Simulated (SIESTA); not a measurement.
# Energy of Pb along an even scaling of the cell

System: Pb (P6₃/mmc, 2 atoms in the cell).
Method: Kohn-Sham DFT of a periodic cell, LDA, PseudoDojo 0.4 standard, converted to PSML, no spin polarisation (SIESTA 5.4.2).

The 7 runs differ only in the geometry, by an even scaling of the cell at fixed fractional positions. The structure derives from an entry of the Crystallography Open Database.

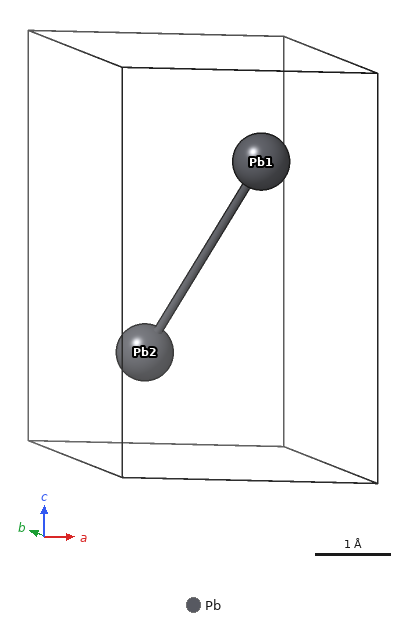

Figure 1. The structure of run 4 (ball-and-stick view of the cell of the calculation, seen slightly off an axis; atoms are numbered from 1 in the order of the input). An atom can appear more than once, as a periodic image.

### Input of run 4
```
SystemName                      Pb
SystemLabel                     Pb
NumberOfSpecies                 1
NumberOfAtoms                   2
%block ChemicalSpeciesLabel
  1  82 Pb
%endblock ChemicalSpeciesLabel

LatticeConstant                 1.0 Ang
%block LatticeVectors
     3.4800000000     0.0000000000     0.0000000000
    -1.7400000000     3.0137684052     0.0000000000
     0.0000000000     0.0000000000     5.5900000000
%endblock LatticeVectors
AtomicCoordinatesFormat         Fractional
%block AtomicCoordinatesAndAtomicSpecies
     0.6666666667     0.3333333333     0.7500000000  1  Pb
     0.3333333333     0.6666666667     0.2500000000  1  Pb
%endblock AtomicCoordinatesAndAtomicSpecies

%block kgrid.MonkhorstPack
    9   0   0  0.0
    0   9   0  0.0
    0   0   5  0.0
%endblock kgrid.MonkhorstPack
XC.Functional                   LDA
XC.Authors                      PW92
PAO.BasisSize                   DZP
PAO.EnergyShift                 0.003 Ry
Mesh.Cutoff                     500 Ry
OccupationFunction              FD
ElectronicTemperature           0.05 eV
MaxSCFIterations                120
SCF.MustConverge                false
SCF.Mixer.Method                Pulay
SCF.Mixer.Weight                0.25
SCF.Mixer.History               8
SCF.DM.Tolerance                5.0e-05
SCF.H.Tolerance                 1.0e-03 eV
WriteForces                     true
Charge.Mulliken                 end
%block PAO.Basis
  Pb 4
  n=6 0 2
    6.142 0.000
  n=6 1 2
    8.773 0.000
  n=5 2 2
    4.164 0.000
  n=6 2 1
    8.773
%endblock PAO.Basis
```

Command:
```bash
siesta < Pb.fdf > Pb.out 2>&1
```

Run 2 differs from it as follows:
```diff
-     3.4800000000     0.0000000000     0.0000000000
-    -1.7400000000     3.0137684052     0.0000000000
-     0.0000000000     0.0000000000     5.5900000000
+     3.4329672075     0.0000000000     0.0000000000
+    -1.7164836037     2.9730368121     0.0000000000
+     0.0000000000     0.0000000000     5.5144501982
```

### Results, with one run withheld

```csv
run,volume per atom (Å³),"free energy per atom, from the lowest run given (meV)",pressure (GPa)
1,27.555,18.33,3.44
2,28.141,?,?
3,28.727,2.18,1.09
4,29.314,0.00,0.14
5,29.900,1.14,−0.73
6,30.486,5.27,−1.51
7,31.073,12.12,−2.21
```

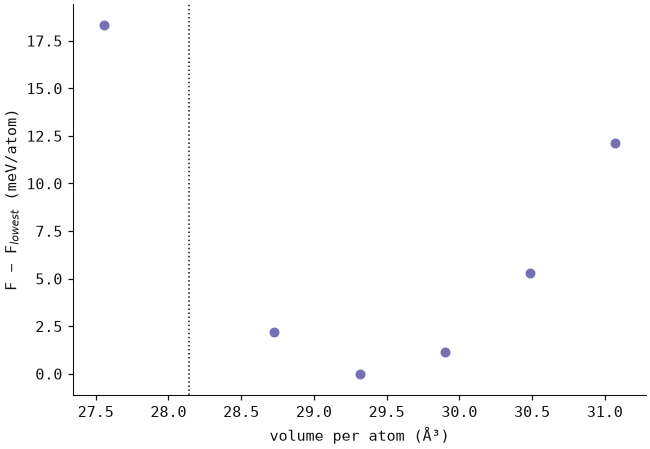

Figure 2. Free energy per atom of the runs given; the dotted line marks run 2.

Fit the runs given and predict run 2.

A cubic polynomial in V^(−2/3) (the Birch–Murnaghan form), fitted to the 6 runs given, misses them by at most 0.02 meV per atom. With x = V^(−2/3) − 0.10481 Å⁻², it reads F = −0.019457 − 305.05 x + 8.4508e+05 x² + 2.7923e+06 x³ (meV per atom). At run 2 it gives 8.15 meV per atom, and the run itself gives 8.11. The slope of the fit gives a pressure −dF/dV of 2.18 GPa there, and the run prints 2.19 GPa. The fit has its minimum at 29.395 Å³ per atom, where V d²F/dV² gives 45.2 GPa. Cell shape and fractional positions are held, so this is the stiffness under even scaling; the relaxed bulk modulus wasn't computed.

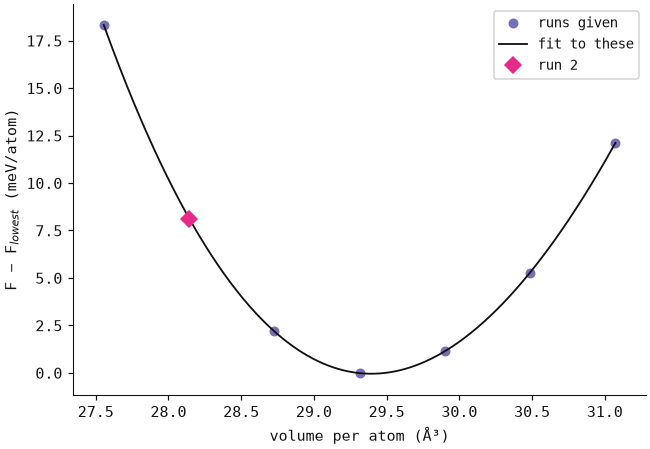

Figure 3. The fit and the withheld run.

### Some lines of the output (run 2)
```
[...]
outcell: Cell volume (Ang**3)        :     56.2823
stepf: Fermi-Dirac step function
siesta: Etot    =     -3823.096429
siesta: FreeEng =     -3823.104801
        iscf     Eharris(eV)        E_KS(eV)     FreeEng(eV)     dDmax    Ef(eV) dHmax(eV)
siesta: E_KS(eV) =            -3823.1900
siesta: E_KS - E_eggbox =     -3823.1900
siesta: Etot    =     -3823.189981
siesta: FreeEng =     -3823.199168
siesta:         Fermi =      -4.374502
siesta: Cell volume =         56.282342 Ang**3
    Orbital volume contribution        =           3.048427 eV
```

Notes: Points of doubt noted for this run: mulliken charges mean little with such far-reaching orbitals. Spin–orbit coupling is left out, which matters for Pb. With a small basis of atomic orbitals these values can differ much from converged plane-wave results.

Timing: 7 timed runs behind this (LDA single point; inputs of 2 atoms) needed 39 to 45 s of wall time each (median 41 s), on one thread of Arm Neoverse V1. The hosts were shared, so the times are rough.
